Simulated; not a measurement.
## Single-point calculation of Co3Si (part 2 of 2)

The same run, continued: Co3Si (8 atoms in the cell); DFT r2SCAN, scalar-relativistic, plane waves, PAW, spin-polarised; cutoff 500 eV, 6×6×4 k-mesh, Gaussian smearing of 0.1 eV, collinear spins. The structure derives from a Materials Project entry.

Geometry of the input (Å; fractional positions):
```
4.9765  0.0000  0.0000
-2.4882  4.3097  0.0000
0.0000  0.0000  3.9728
Co 0.1675  0.3349  0.7500
Co 0.6651  0.8325  0.7500
Co 0.1675  0.8325  0.7500
Co 0.8325  0.6651  0.2500
Co 0.3349  0.1675  0.2500
Co 0.8325  0.1675  0.2500
Si 0.6667  0.3333  0.7500
Si 0.3333  0.6667  0.2500
```

```
this state was not tested for a lower state beside it, because the mixer in use, unlike msr1, does not test its closes by its own steps (another_mixer; see scf.mixing.algorithm and scf.lower_state_search)
SCF converged after 21 iterations
Magnetization: 7.7728 μB (58.8864 up, 51.1136 down)
Absolute magnetization: 9.2865 μB (∫|ρ↑−ρ↓|, with the PAW one-centre terms)
Spin contamination: 0.2290 ħ² per cell (⟨S²⟩ above its minimum at these occupations)
Per-site moments (μB) at R_I (Å): [(1.4110086652549334, 1.0095425152633817), (1.4110086652549356, 1.0095425152633815), (1.4110086652549338, 1.0095425152633817), (1.4110086652549334, 1.0095425152633815), (1.4110086652549347, 1.0095425152633815), (1.4110086652549338, 1.0095425152633817), (-0.08475945812618911, 1.0095425152633815), (-0.08475945812618933, 1.0095425152633815)]
Free energy (F): -32068.558195 eV
Harris-Foulkes:  -32068.558195 eV  (|F-HF|=1.53e-8)
Internal energy: -32068.523692 eV  (E = F + TS)
E sigma→0 (E₀):  -32068.540944 eV
Entropy (-TS):   -0.034503 eV (-4.313 meV/atom)
Fermi energy:    18.200556 eV
--- Per-component energies (eV) ---
  E_band       = -1576.738484
  E_kinetic    = 2823.935214
  E_local      = -19225.440208  (includes V_loc(G=0)·N_el)
  E_nonlocal   = 2794.831666
  E_hartree    = 8245.106388
  E_xc         = -1054.931056
  E_vxc        = -1489.316432  (∫ρ·V_xc dr)
  E_paw        = -10189.284132  (= ΣΔE_a)
  E_vpaw       = -3064.117742  (= ΣTr[D̂ρ^β])
  E_aug_tail   = 0.000205  (compensation charges beyond the density's cutoff)
  E_vtau       = 93.155220  (kinetic-family band-sum trace: ∫τ·v_τ [+ j·A + Jᵃ·Aᵃ] dr)
  E_ewald      = -15460.817665
  E_core_change = -1.924103  (= ΣΔE_core)
  E_smearing   = -0.034503  (= −TS)
  E_closure    = 0.000000  (closes the sum)
  Σ components = -32068.558195   (vs F -32068.558195, Δ=0.00e0)
--- Forces (eV/Å), atoms counted from 1 ---
  atom   1  Co     0.00000000     0.26231580    -0.00000000
  atom   2  Co    -0.22717215    -0.13115790     0.00000000
  atom   3  Co     0.22717215    -0.13115790     0.00000000
  atom   4  Co    -0.00000000    -0.26231580     0.00000000
  atom   5  Co     0.22717215     0.13115790    -0.00000000
  atom   6  Co    -0.22717215     0.13115790     0.00000000
  atom   7  Si     0.00000000     0.00000000    -0.00000000
  atom   8  Si    -0.00000000    -0.00000000     0.00000000
  max |Σ_I F_I| component: 1.92e-16 eV/Å
--- Stress (GPa, compression-positive) ---
       -4.721059      -0.000000       0.000000
       -0.000000      -4.721059       0.000000
        0.000000       0.000000       3.466435
  P = ⅓ Tr σ = -1.9919 GPa (-19.919 kbar)
--- Band table (eV; the first three rows and the last of 42) ---
  k-point 0 ↑: bands = ["-81.6634", "-81.6261", "-81.6261", "-81.6212", "-81.6055", "-81.6055", "-43.8014", "-43.7134", "-43.7134", "-43.6756", "-43.6179", "-43.5959", "-43.5959", "-43.5589", "-43.4789", "-43.4789", "-43.4461", "-43.4461", "-43.2298", "-43.2298", "-43.1749", "-43.1722", "-43.1722", "-43.0837", "5.4498", "9.3311", "12.1503", "12.7412", "12.7412", "12.8448", "12.8448", "13.0005", "13.0396", "13.4869", "13.4869", "13.7332", "13.7332", "13.9368", "14.8133", "14.8815", "14.8815", "14.9780", "15.2760", "15.2760", "15.3401", "16.0377", "16.0377", "16.2000", "16.2000", "16.2389", "16.2389", "16.3196", "16.3196", "17.0400", "17.1915", "17.1952", "17.3644", "17.9825", "17.9825", "18.0497", "19.1509", "19.1509", "21.1083", "22.1726", "24.7302", "24.7302", "25.7930", "25.7930", "26.2956", "26.7954", "26.7954", "27.2580", "28.9025", "28.9076", "28.9076", "30.5757", "30.5757"]
  k-point 1 ↑: bands = ["-81.6572", "-81.6274", "-81.6230", "-81.6230", "-81.6085", "-81.6085", "-43.7748", "-43.7048", "-43.7048", "-43.6815", "-43.6248", "-43.6248", "-43.6178", "-43.5805", "-43.4681", "-43.4681", "-43.4476", "-43.4476", "-43.2161", "-43.2161", "-43.1750", "-43.1750", "-43.1616", "-43.0971", "6.0318", "8.9431", "12.1321", "12.2441", "12.8295", "12.8295", "12.9608", "12.9608", "12.9681", "13.7163", "13.7163", "13.8716", "13.8716", "14.0127", "14.6285", "15.1011", "15.1020", "15.1020", "15.4715", "15.4715", "15.8143", "15.8414", "15.8414", "15.9199", "15.9199", "16.3245", "16.3245", "16.4453", "16.4453", "16.6543", "16.7445", "17.2465", "17.3449", "17.4870", "17.4870", "17.9147", "18.6648", "18.6648", "21.0839", "23.2222", "23.4976", "23.4976", "24.0027", "24.0027", "24.9459", "28.1775", "28.1775", "28.9998", "31.6393", "31.6393", "32.4722", "32.8375", "32.8375"]
  k-point 2 ↑: bands = ["-81.6423", "-81.6423", "-81.6158", "-81.6158", "-81.6158", "-81.6158", "-43.7169", "-43.7169", "-43.6737", "-43.6737", "-43.6737", "-43.6737", "-43.6109", "-43.6109", "-43.4543", "-43.4543", "-43.4543", "-43.4543", "-43.1902", "-43.1902", "-43.1902", "-43.1902", "-43.1294", "-43.1294", "7.5436", "7.5436", "11.6043", "11.6043", "12.9446", "12.9446", "12.9446", "12.9446", "14.0801", "14.0801", "14.1447", "14.1447", "14.1447", "14.1447", "14.7081", "14.7081", "15.3458", "15.3458", "15.3458", "15.3458", "15.8491", "15.8491", "15.8491", "15.8491", "15.8607", "15.8607", "16.4340", "16.4340", "16.4340", "16.4340", "17.2969", "17.2969", "17.4156", "17.4156", "17.4156", "17.4156", "17.4457", "17.4457", "21.4478", "21.4478", "22.9633", "22.9633", "22.9633", "22.9633", "29.3243", "29.3243", "30.8292", "30.8292", "30.8292", "30.8292", "33.3975", "33.3975", "34.6460"]
  k-point 20 ↓: bands = ["-79.4052", "-79.4052", "-79.4029", "-79.4029", "-79.3895", "-79.3895", "-41.3857", "-41.3857", "-41.3678", "-41.3678", "-41.3442", "-41.3442", "-41.2588", "-41.2588", "-41.2563", "-41.2563", "-41.2136", "-41.2136", "-41.1966", "-41.1966", "-41.1726", "-41.1726", "-41.1437", "-41.1437", "8.4910", "8.4910", "10.6947", "10.6947", "11.9759", "11.9759", "14.4381", "14.4381", "14.4623", "14.4623", "15.5647", "15.5647", "15.5810", "15.5810", "16.0572", "16.0572", "16.4145", "16.4145", "16.8042", "16.8042", "17.0140", "17.0140", "17.5801", "17.5801", "17.8417", "17.8417", "18.1462", "18.1462", "18.4928", "18.4928", "18.7885", "18.7885", "18.9597", "18.9597", "19.0256", "19.0256", "21.4545", "21.4545", "23.2767", "23.2767", "24.0341", "24.0341", "27.4542", "27.4542", "27.9060", "27.9060", "29.7681", "29.7681", "30.2904", "30.2904", "31.7821", "31.7821", "31.8516"]
--- Löwdin populations: 8 sites ---
  site symbol       q [e]    m [muB]
     0     Co     16.6036     1.3941
     1     Co     16.6036     1.3941
     2     Co     16.6036     1.3941
     3     Co     16.6036     1.3941
     4     Co     16.6036     1.3941
     5     Co     16.6036     1.3941
     6     Si      4.5237    -0.1449
     7     Si      4.5237    -0.1449
  spilling = 0.012098 (of n_electrons = 110.000000)
```

File populations.tsv
```
# site	symbol	l	j	q_up	q_dn
# orbitals = lowdin
# n_electrons = 110.000000
# spilling = 0.012098
0	Co	0_3S	-	0.989482	0.989973
0	Co	0_4S	-	0.354310	0.370776
0	Co	1_3P	-	2.997936	2.998016
0	Co	2_3D	-	4.657116	3.246018
1	Co	0_3S	-	0.989482	0.989973
1	Co	0_4S	-	0.354310	0.370776
1	Co	1_3P	-	2.997936	2.998016
1	Co	2_3D	-	4.657116	3.246018
2	Co	0_3S	-	0.989482	0.989973
2	Co	0_4S	-	0.354310	0.370776
2	Co	1_3P	-	2.997936	2.998016
2	Co	2_3D	-	4.657116	3.246018
3	Co	0_3S	-	0.989482	0.989973
3	Co	0_4S	-	0.354310	0.370776
3	Co	1_3P	-	2.997936	2.998016
3	Co	2_3D	-	4.657116	3.246018
4	Co	0_3S	-	0.989482	0.989973
4	Co	0_4S	-	0.354310	0.370776
4	Co	1_3P	-	2.997936	2.998016
4	Co	2_3D	-	4.657116	3.246018
5	Co	0_3S	-	0.989482	0.989973
5	Co	0_4S	-	0.354310	0.370776
5	Co	1_3P	-	2.997936	2.998016
5	Co	2_3D	-	4.657116	3.246018
6	Si	0_3S	-	0.680800	0.682750
6	Si	1_3P	-	1.508624	1.651552
7	Si	0_3S	-	0.680800	0.682750
7	Si	1_3P	-	1.508624	1.651552
```

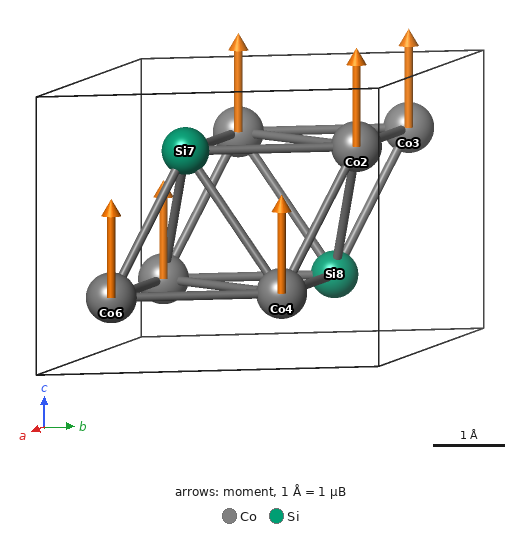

*Magnetic moments of the sites as orange arrows (ball-and-stick view of the cell of the calculation, seen at an oblique angle; atoms are numbered from 1 in the order of the input); small moments hardly show. The run is collinear, so the axis drawn is arbitrary.*

Site moments: all 6 Co atoms (1.41 μB); Si7, Si8 (−0.08 μB). They are counted near the atoms and needn't add up to the moment of the cell.

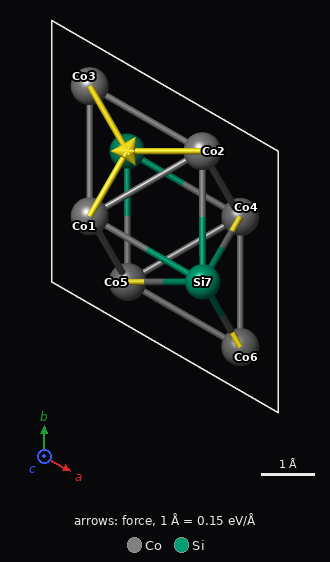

*Forces on the atoms as yellow arrows (ball-and-stick view of the cell of the calculation, along the c axis; atoms are numbered from 1 in the order of the input).*

The largest act on all 6 Co atoms (0.26 eV/Å). The geometry is not a stationary point of this energy.

Cost: a run of the r2SCAN single point behind this (8 atoms in its input) took 48 s of wall time on 2 threads of Arm Neoverse V1, with a peak memory of 0.74 GiB. Command: `dft run input.yaml --threads 2 --pin off --max-ram 5120MiB --backend cpu --events-out ev --progress --plain --runs-dir out`. The host was shared, so the time is rough. The program was a development build.
